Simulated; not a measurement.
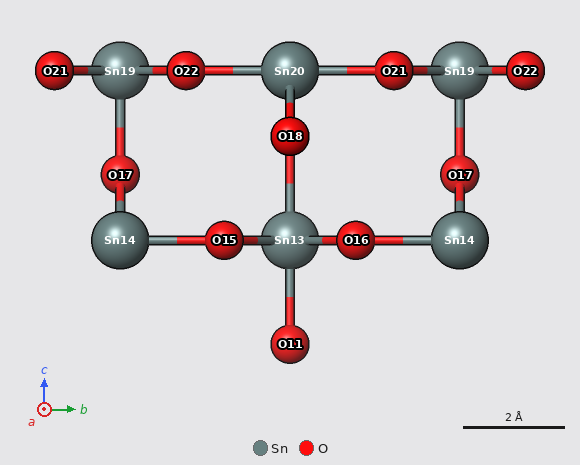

This is the input geometry for a relaxation of a slab of composition Sn4O7 (cut from the P4_2/mnm phase). A ball-and-stick model of the atoms within 5.8 Å of the atom that moves most (axes of the 2 × 1 repeat of the cell, outlined in the plane, without the vacuum), seen along the a axis.

Case: (1 1 0) slab, atoms relaxed. The slab is the (1 1 0) face of SnO2.

All numbers below come from an electronic-structure code, DFT PBEsol, scalar-relativistic, plane waves, PAW.

The input:
```yaml
crystal:
  lattice:
    - [3.2120684225, 0.0, 0.0]
    - [0.0, 6.7443405568, 0.0]
    - [0.0, 0.0, 25.1165108352]
  atoms:
    - { symbol: Sn, position: [0.0, 0.5, 0.2986083556] }
    - { symbol: Sn, position: [0.5, 0.0, 0.2986083556] }
    - { symbol: O, position: [0.5, 0.306276504, 0.2986083556] }
    - { symbol: O, position: [0.5, 0.693723496, 0.2986083556] }
    - { symbol: O, position: [0.0, 0.0, 0.3506274135] }
    - { symbol: O, position: [0.0, 0.5, 0.380850394] }
    - { symbol: Sn, position: [0.0, 0.0, 0.4328694519] }
    - { symbol: Sn, position: [0.5, 0.5, 0.4328694519] }
    - { symbol: O, position: [0.5, 0.806276504, 0.4328694519] }
    - { symbol: O, position: [0.5, 0.193723496, 0.4328694519] }
    - { symbol: O, position: [0.0, 0.5, 0.4848885098] }
    - { symbol: O, position: [0.0, 0.0, 0.5151114902] }
    - { symbol: Sn, position: [0.0, 0.5, 0.5671305481] }
    - { symbol: Sn, position: [0.5, 0.0, 0.5671305481] }
    - { symbol: O, position: [0.5, 0.306276504, 0.5671305481] }
    - { symbol: O, position: [0.5, 0.693723496, 0.5671305481] }
    - { symbol: O, position: [0.0, 0.0, 0.619149606] }
    - { symbol: O, position: [0.0, 0.5, 0.6493725865] }
    - { symbol: Sn, position: [0.0, 0.0, 0.7013916444] }
    - { symbol: Sn, position: [0.5, 0.5, 0.7013916444] }
    - { symbol: O, position: [0.5, 0.806276504, 0.7013916444] }
    - { symbol: O, position: [0.5, 0.193723496, 0.7013916444] }
basis:
  ecutwfc: 420
kpoints:
  mp_grid: { grid: [8, 4, 1] }
hamiltonian:
  xc: pbesol
scf:
  occupations: { method: gaussian, width: 0.05 }
output:
  forces: true
  eigenvalues: true
  write_density: true
  write_potential: true
  elf: true
  volumetric_format: npy
relax:
  adjacent_minimum: "off"
  f_tol: 0.02
  max_steps: 60
efield:
  axis: 3
  dipole_correction: true
  ramp_width: 0.04
```

Command:
```bash
dft run input.yaml --threads 2 --pin off --max-ram 5120MiB --backend cpu --events-out ev --progress --plain --runs-dir out
```

Question: Predict the outcome.

Answer: After 6 geometry steps the energy has fallen by 0.953 eV per cell of the calculation. Largest force component: 1.7 eV/Å at the start, 0.01 eV/Å at the end. The largest moves relative to the structure's centre, 0.31 Å, are those of Sn2 and Sn20. Sn20 goes along the normal (+c). By element the largest moves are Sn 0.31 Å, O 0.19 Å. The cell doesn't change. Some distances before and after: O17–Sn19 2.066 → 1.987 Å, O18–Sn20 2.070 → 2.147 Å, O11–Sn13 2.066 → 2.109 Å, Sn19–O21 2.070 → 2.051 Å. Among the angles between lasting bonds that change: O21–Sn19–O22 180.0° → 160.7°, O21–Sn20–O22 180.0° → 168.8°, O17–Sn19–O21 90.0° → 99.7°. The run took 2.6 min on 2 threads of AMD EPYC 9R45 96-Core Processor (Zen 5) (shared host), peak memory 1.5 GiB.

History of the run:

```tsv
step	E − E(0), meV/atom	largest force component, eV/Å
0	0.00	1.6909
1	-30.72	0.7314
2	-40.07	0.4087
3	-42.63	0.1036
4	-43.23	0.0920
5	-43.31	0.0282
6	-43.32	0.0105
```

After the run, drawn alike:

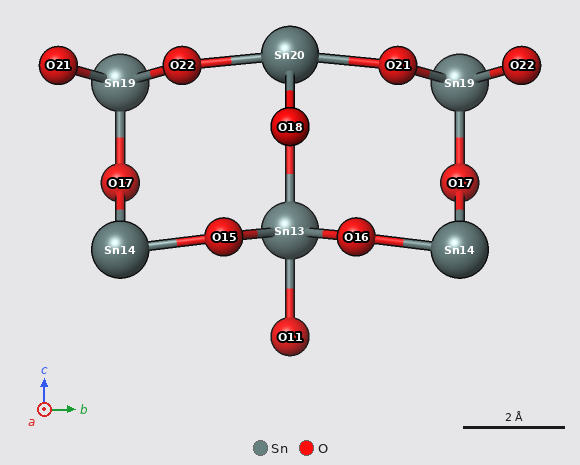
